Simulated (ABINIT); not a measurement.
# Run report: HfO₂, geometry relaxation (part 1 of 2)

System: HfO₂ (Fm-3m, 3 atoms in the cell).
Method: Kohn-Sham DFT of a periodic cell, PBE, JTH PAW PBE v2.0, no spin polarisation (ABINIT 10.8.3).

The structure derives from an entry of the Crystallography Open Database.

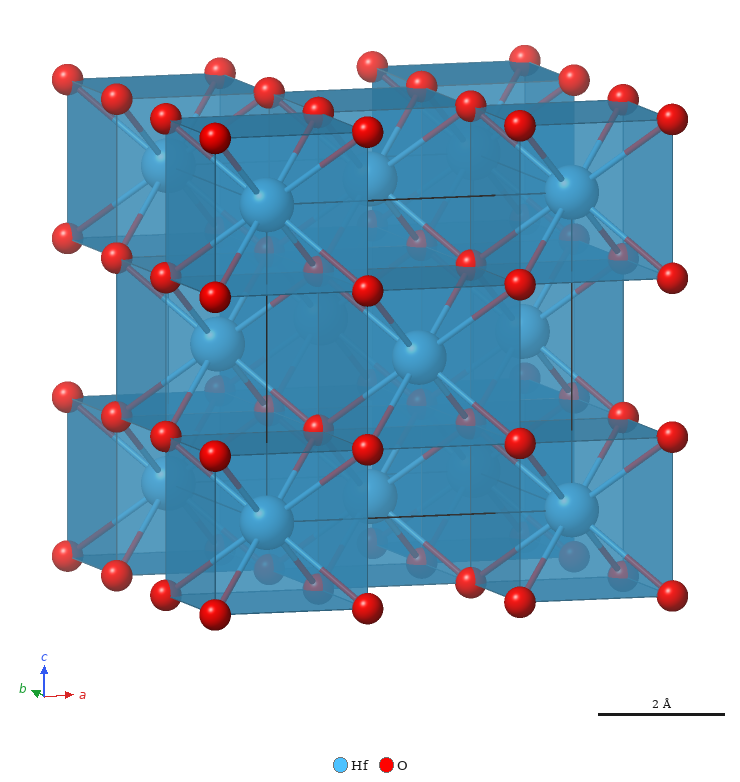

The structure as given in the input (polyhedral view of the cell 4 times as large as that of the calculation, set on its symmetry axes, seen slightly off an axis; polyhedra are completed across the faces of the cell). An atom can appear more than once, as a periodic image.

Key numbers

```json
{"quantity": "outcome", "value": "converged"}
{"quantity": "space group (tolerance 0.01 Å)", "value": "Fm-3m (225)"}
{"quantity": "electrons treated", "value": "24"}
{"quantity": "free energy", "value": "−2246.5593 eV"}
{"quantity": "Fermi energy", "value": "2.634 eV"}
{"quantity": "gap on the k-point mesh", "value": "3.91 eV"}
{"quantity": "pressure", "value": "0.00 GPa"}
{"quantity": "final volume", "value": "32.72 Å³"}
{"quantity": "largest force (length of the vector) at the end", "value": "under 0.001 eV/Å"}
{"quantity": "final cell", "value": "a = 3.590 Å, b = 3.590 Å, c = 3.590 Å, α = 60.00°, β = 60.00°, γ = 60.00°"}
{"quantity": "hardware", "value": "1 thread of Arm Neoverse V2, 24 GiB of memory available, shared host"}
```

Remarks

Spin–orbit coupling is left out, which matters for Hf.

Input
```
pp_dirpath "./"
pseudos "Hf.GGA_PBE-JTH.xml, O.GGA_PBE-JTH.xml"

acell 6.8348581746 6.8348581746 6.8348581746
rprim
     0.0000000000     0.7071067812     0.7071067812
     0.7071067812     0.0000000000     0.7071067812
     0.7071067812     0.7071067812     0.0000000000
ntypat 2
znucl 72 8
natom 3
typat 1 2 2
xred
     0.0000000000     0.0000000000     0.0000000000
     0.7500000000     0.7500000000     0.7500000000
     0.2500000000     0.2500000000     0.2500000000
chkprim 0
chksymtnons 0
tolsym 1.0e-6

ecut 23.0
pawecutdg 45.0
pawxcdev 0

kptopt 1
ngkpt 9 9 9
nshiftk 1
shiftk 0.0 0.0 0.0

ixc 11

nband 16
occopt 3
tsmear 0.00183747

nstep 100
tolvrs 1.0e-9

iomode 3
prtwf 0
prtden 0
prteig 0
prtebands 0
enunit 1

ionmov 22
ntime 60
tolmxf 5.0e-5
optcell 2
dilatmx 1.08
ecutsm 0.5
```

Run as:
```bash
abinit run.abi > log 2>&1
```

Output
```
.Version 10.8.3 of ABINIT
 Symmetries : space group Fm -3 m (#225); Bravais cF (face-center cubic)
================================================================================
 Values of the parameters that define the memory need of the present run
     intxc =       0    ionmov =      22      iscf =      17    lmnmax =      18
     lnmax =       6     mgfft =      32  mpssoang =       3    mqgrid =    3001
     natom =       3  nloc_mem =       2    nspden =       1   nspinor =       1
    nsppol =       1      nsym =      48    n1xccc =       1    ntypat =       2
    occopt =       3   xclevel =       2
       mpw =        1516          nfft =       32768          nkpt =          35
 PAW method is used; the additional fine FFT grid is defined by:
   mgfftf=        48    nfftf =    110592
================================================================================
================================================================================

--------------------------------------------------------------------------------
------------- Echo of variables that govern the present computation ------------
--------------------------------------------------------------------------------
 -outvars: echo values of preprocessed input variables --------
            acell      6.8348581746E+00  6.8348581746E+00  6.8348581746E+00 Bohr
              amu      1.78490000E+02  1.59994000E+01
          chkprim           0
      chksymtnons           0
          dilatmx      1.08000000E+00
             ecut      2.30000000E+01 Hartree
           ecutsm      5.00000000E-01 Hartree
           enunit           1
           ionmov          22
              ixc          11
         kptrlatt        9    0    0      0    9    0      0    0    9
          kptrlen      6.15137236E+01
            natom           3
            nband          16
            ngfft          32      32      32
          ngfftdg          48      48      48
             nkpt          35
            nstep         100
             nsym          48
            ntime          60
           ntypat           2
           occopt           3
          optcell           2
        pawecutdg      4.50000000E+01 Hartree
         pawxcdev           0
           prtden           0
        prtebands           0
           prteig           0
            prtwf           0
            rprim      0.0000000000E+00  7.0710678120E-01  7.0710678120E-01
                       7.0710678120E-01  0.0000000000E+00  7.0710678120E-01
                       7.0710678120E-01  7.0710678120E-01  0.0000000000E+00
          spgroup         225
           tolsym      1.00000000E-06
           tolvrs      1.00000000E-09
           tsmear      1.83747000E-03 Hartree
            typat      1  2  2
           useylm           1
           xangst      0.0000000000E+00  0.0000000000E+00  0.0000000000E+00
                       3.8362499975E+00  3.8362499975E+00  3.8362499975E+00
                       1.2787499992E+00  1.2787499992E+00  1.2787499992E+00
            xcart      0.0000000000E+00  0.0000000000E+00  0.0000000000E+00
                       7.2494618457E+00  7.2494618457E+00  7.2494618457E+00
                       2.4164872819E+00  2.4164872819E+00  2.4164872819E+00
             xred      0.0000000000E+00  0.0000000000E+00  0.0000000000E+00
                       7.5000000000E-01  7.5000000000E-01  7.5000000000E-01
                       2.5000000000E-01  2.5000000000E-01  2.5000000000E-01
            znucl       72.00000    8.00000

================================================================================

 chkinp: Checking input parameters for consistency.

================================================================================
== DATASET  1 ==================================================================

--- !DatasetInfo
iteration_state: {dtset: 1, }
dimensions: {natom: 3, nkpt: 35, mband: 16, nsppol: 1, nspinor: 1, nspden: 1, mpw: 1516, }
cutoff_energies: {ecut:  23.0, pawecutdg:  45.0, }
electrons: {nelect:   2.40000000E+01, charge:   0.00000000E+00, occopt:   3.00000000E+00, tsmear:   1.83747000E-03, }
meta: {optdriver: 0, ionmov: 22, optcell: 2, iscf: 17, paral_kgb: 0, }
...

 Exchange-correlation functional for the present dataset will be:
  GGA: Perdew-Burke-Ernzerhof functional - ixc=11
  J.P.Perdew, K.Burke, M.Ernzerhof, PRL 77, 3865 (1996)

 Real(R)+Recip(G) space primitive vectors, cartesian coordinates (Bohr,Bohr^-1):
 R(1)=  0.0000000  4.8329746  4.8329746  G(1)= -0.1034560  0.1034560  0.1034560
 R(2)=  4.8329746  0.0000000  4.8329746  G(2)=  0.1034560 -0.1034560  0.1034560
 R(3)=  4.8329746  4.8329746  0.0000000  G(3)=  0.1034560  0.1034560 -0.1034560
 Unit cell volume ucvol=  2.2577379E+02 bohr^3
 Angles (23,13,12)=  6.00000000E+01  6.00000000E+01  6.00000000E+01 degrees

 Coarse grid specifications (used for wave-functions):

 getcut: wavevector=  0.0000  0.0000  0.0000  ngfft=  32  32  32
         ecut(hartree)=     26.827   => boxcut(ratio)=   2.00802

 Fine grid specifications (used for densities):

 getcut: wavevector=  0.0000  0.0000  0.0000  ngfft=  48  48  48
         ecut(hartree)=     52.488   => boxcut(ratio)=   2.15336

--- Pseudopotential description ------------------------------------------------
- pspini: atom type   1  psp file is ./Hf.GGA_PBE-JTH.xml
 Pseudopotential format is: paw10
 basis_size (lnmax)=  6 (lmn_size= 18), orbitals=   0   0   1   1   2   2
 Spheres core radius: rc_sph= 2.41119446
 Shapefunction is SIN type: shapef(r)=[sin(pi*r/rshp)/(pi*r/rshp)]**2
 Radius for shape functions =  2.41119446
 Compensation charge density is not taken into account in XC energy/potential

- pspini: atom type   2  psp file is ./O.GGA_PBE-JTH.xml
 Pseudopotential format is: paw10
 basis_size (lnmax)=  4 (lmn_size=  8), orbitals=   0   0   1   1
 Spheres core radius: rc_sph= 1.41465230
 Shapefunction is SIN type: shapef(r)=[sin(pi*r/rshp)/(pi*r/rshp)]**2
 Radius for shape functions =  1.20231231
 Compensation charge density is not taken into account in XC energy/potential

   2.44829958E+03                                ecore*ucvol(ha*bohr**3)
--------------------------------------------------------------------------------

================================================================================

=== [ionmov=22] Limited-memory Broyden-Fletcher-Goldfarb-Shanno method
================================================================================

--- Iteration: ( 1/60) Internal Cycle: (1/1)
--------------------------------------------------------------------------------

---SELF-CONSISTENT-FIELD CONVERGENCE--------------------------------------------

--- !BeginCycle
iteration_state: {dtset: 1, itime: 1, icycle: 1, }
solver: {iscf: 17, nstep: 100, nline: 4, wfoptalg: 10, }
tolerances: {tolvrs: 1.00E-09, }
...

     iter   Etot(hartree)      deltaE(h)  residm     nres2
 ETOT  1  -81.254718251977    -8.125E+01 2.633E+00 3.888E+01
 ETOT  2  -82.568201466255    -1.313E+00 4.930E-02 7.573E+00
 ETOT  3  -82.559391189767     8.810E-03 1.417E-02 2.157E+00
 ETOT  4  -82.558931321352     4.599E-04 6.154E-03 1.524E-01
 ETOT  5  -82.559036543542    -1.052E-04 5.095E-03 3.267E-02
 ETOT  6  -82.559122697201    -8.615E-05 3.443E-03 4.357E-02
 ETOT  7  -82.559065670524     5.703E-05 3.477E-03 7.186E-04
 ETOT  8  -82.559072380669    -6.710E-06 2.170E-03 2.943E-04
 ETOT  9  -82.559072604533    -2.239E-07 1.874E-03 2.709E-04
 ETOT 10  -82.559072192709     4.118E-07 8.749E-04 2.453E-06
 ETOT 11  -82.559072227235    -3.453E-08 6.635E-04 1.205E-06
 ETOT 12  -82.559072226734     5.008E-10 6.313E-04 4.718E-07
 ETOT 13  -82.559072226358     3.757E-10 7.944E-04 2.631E-08
 ETOT 14  -82.559072226334     2.427E-11 6.709E-04 5.726E-10

 At SCF step   14       nres2   =  5.73E-10 < tolvrs=  1.00E-09 =>converged.

 Cartesian components of stress tensor (hartree/bohr^3)
  sigma(1 1)=  1.82219415E-04  sigma(3 2)=  0.00000000E+00
  sigma(2 2)=  1.82219415E-04  sigma(3 1)=  0.00000000E+00
  sigma(3 3)=  1.82219415E-04  sigma(2 1)=  0.00000000E+00

--- !ResultsGS
iteration_state: {dtset: 1, itime: 1, icycle: 1, }
comment   : Summary of ground state results
lattice_vectors:
- [  0.0000000,   4.8329746,   4.8329746, ]
- [  4.8329746,   0.0000000,   4.8329746, ]
- [  4.8329746,   4.8329746,   0.0000000, ]
lattice_lengths: [   6.83486,    6.83486,    6.83486, ]
lattice_angles: [ 60.000,  60.000,  60.000, ] # degrees, (23, 13, 12)
lattice_volume:   2.2577379E+02
convergence: {deltae:  2.427E-11, res2:  5.726E-10, residm:  6.709E-04, diffor: null, }
etotal    :  -8.25590722E+01
entropy   :   0.00000000E+00
fermie    :   8.37841179E-02
cartesian_stress_tensor: # hartree/bohr^3
- [  1.82219415E-04,   0.00000000E+00,   0.00000000E+00, ]
- [  0.00000000E+00,   1.82219415E-04,   0.00000000E+00, ]
- [  0.00000000E+00,   0.00000000E+00,   1.82219415E-04, ]
pressure_GPa:  -5.3611E+00
xred      :
- [  0.0000E+00,   0.0000E+00,   0.0000E+00, Hf]
- [  7.5000E-01,   7.5000E-01,   7.5000E-01,  O]
- [  2.5000E-01,   2.5000E-01,   2.5000E-01,  O]
cartesian_forces: # hartree/bohr
- [ -2.90177275E-31,  -2.90177275E-31,   8.70531824E-31, ]
- [  1.45088637E-31,   1.45088637E-31,  -4.35265912E-31, ]
- [  1.45088637E-31,   1.45088637E-31,  -4.35265912E-31, ]
force_length_stats: {min:   4.81204571E-31, max:   9.62409142E-31, mean:   6.41606095E-31, }
...

 Integrated electronic density in atomic spheres:
 ------------------------------------------------
 Atom  Sphere_radius  Integrated_density
    1        2.41119          9.34469697
    2        1.41465          4.60140681
    3        1.41465          4.60140681

---OUTPUT-----------------------------------------------------------------------

 Cartesian coordinates (xcart) [bohr]
  0.00000000000000E+00  0.00000000000000E+00  0.00000000000000E+00
  7.24946184569987E+00  7.24946184569987E+00  7.24946184569987E+00
  2.41648728189996E+00  2.41648728189996E+00  2.41648728189996E+00
 Reduced coordinates (xred)
  0.00000000000000E+00  0.00000000000000E+00  0.00000000000000E+00
  7.50000000000000E-01  7.50000000000000E-01  7.50000000000000E-01
  2.50000000000000E-01  2.50000000000000E-01  2.50000000000000E-01
 Cartesian forces (fcart) [Ha/bohr]; max,rms= 8.70532E-31 3.92902E-31 (free atoms)
 -2.90177274584480E-31 -2.90177274584480E-31  8.70531823753441E-31
  1.45088637292240E-31  1.45088637292240E-31 -4.35265911876721E-31
  1.45088637292240E-31  1.45088637292240E-31 -4.35265911876721E-31
 Gradient of E wrt nuclear positions in reduced coordinates (gred)
 -2.80483877411915E-30 -2.80483877411915E-30  2.80483877411915E-30
  1.40241938705958E-30  1.40241938705958E-30 -1.40241938705958E-30
  1.40241938705958E-30  1.40241938705958E-30 -1.40241938705958E-30
 Scale of Primitive Cell (acell) [bohr]
  6.83485817460000E+00  6.83485817460000E+00  6.83485817460000E+00
 Real space primitive translations (rprimd) [bohr]
  0.00000000000000E+00  4.83297456379991E+00  4.83297456379991E+00
  4.83297456379991E+00  0.00000000000000E+00  4.83297456379991E+00
  4.83297456379991E+00  4.83297456379991E+00  0.00000000000000E+00
 Unitary Cell Volume (ucvol) [Bohr^3]=  2.25773790277132E+02
 Angles (23,13,12)= [degrees]
  6.00000000000000E+01  6.00000000000000E+01  6.00000000000000E+01
 Lengths [Bohr]
  6.83485817473003E+00  6.83485817473003E+00  6.83485817473003E+00
 Stress tensor in cartesian coordinates (strten) [Ha/bohr^3]
  1.82219415484214E-04  0.00000000000000E+00  0.00000000000000E+00
  0.00000000000000E+00  1.82219415484207E-04  0.00000000000000E+00
  0.00000000000000E+00  0.00000000000000E+00  1.82219415484193E-04
 Total energy (etotal) [Ha]= -8.25590722263340E+01

--- Iteration: ( 2/60) Internal Cycle: (1/1)
--------------------------------------------------------------------------------

---SELF-CONSISTENT-FIELD CONVERGENCE--------------------------------------------

--- !BeginCycle
iteration_state: {dtset: 1, itime: 2, icycle: 1, }
solver: {iscf: 17, nstep: 100, nline: 4, wfoptalg: 10, }
tolerances: {tolvrs: 1.00E-09, }
...

     iter   Etot(hartree)      deltaE(h)  residm     nres2
 ETOT  1  -82.561294372760    -8.256E+01 3.441E-01 1.681E+00
 ETOT  2  -82.560439861231     8.545E-04 5.355E-03 1.075E+00
 ETOT  3  -82.559443572971     9.963E-04 6.989E-04 2.189E-02
 ETOT  4  -82.559486066503    -4.249E-05 3.507E-04 4.147E-03
 ETOT  5  -82.559495217520    -9.151E-06 2.528E-04 3.826E-04
 ETOT  6  -82.559498763827    -3.546E-06 2.162E-04 4.309E-05
 ETOT  7  -82.559498875432    -1.116E-07 1.437E-04 1.544E-06
 ETOT  8  -82.559498884643    -9.212E-09 1.250E-04 6.163E-08
 ETOT  9  -82.559498884916    -2.726E-10 8.057E-05 9.582E-10

 At SCF step    9       nres2   =  9.58E-10 < tolvrs=  1.00E-09 =>converged.

 Cartesian components of stress tensor (hartree/bohr^3)
  sigma(1 1)=  4.97831063E-05  sigma(3 2)=  0.00000000E+00
  sigma(2 2)=  4.97831063E-05  sigma(3 1)=  0.00000000E+00
  sigma(3 3)=  4.97831063E-05  sigma(2 1)=  0.00000000E+00

--- !ResultsGS
iteration_state: {dtset: 1, itime: 2, icycle: 1, }
comment   : Summary of ground state results
lattice_vectors:
- [  0.0000000,   4.8065547,   4.8065547, ]
- [  4.8065547,   0.0000000,   4.8065547, ]
- [  4.8065547,   4.8065547,   0.0000000, ]
lattice_lengths: [   6.79749,    6.79749,    6.79749, ]
lattice_angles: [ 60.000,  60.000,  60.000, ] # degrees, (23, 13, 12)
lattice_volume:   2.2209136E+02
convergence: {deltae: -2.726E-10, res2:  9.582E-10, residm:  8.057E-05, diffor: null, }
etotal    :  -8.25594989E+01
entropy   :   0.00000000E+00
fermie    :   9.33598641E-02
cartesian_stress_tensor: # hartree/bohr^3
- [  4.97831063E-05,   0.00000000E+00,   0.00000000E+00, ]
- [  0.00000000E+00,   4.97831063E-05,   0.00000000E+00, ]
- [  0.00000000E+00,   0.00000000E+00,   4.97831063E-05, ]
pressure_GPa:  -1.4647E+00
xred      :
- [  9.0062E-32,   9.0062E-32,  -9.0062E-32, Hf]
- [  7.5000E-01,   7.5000E-01,   7.5000E-01,  O]
- [  2.5000E-01,   2.5000E-01,   2.5000E-01,  O]
cartesian_forces: # hartree/bohr
- [  1.16708909E-29,  -2.33417817E-30,  -7.00253452E-30, ]
- [  1.51721581E-29,   1.16708909E-30,  -1.75063363E-29, ]
- [ -2.68430490E-29,   1.16708909E-30,   2.45088708E-29, ]
force_length_stats: {min:   1.38091843E-29, max:   3.63675147E-29, mean:   2.44573786E-29, }
...

 Integrated electronic density in atomic spheres:
 ------------------------------------------------
 Atom  Sphere_radius  Integrated_density
    1        2.41119          9.37114635
    2        1.41465          4.61767593
    3        1.41465          4.61767593

---OUTPUT-----------------------------------------------------------------------
```
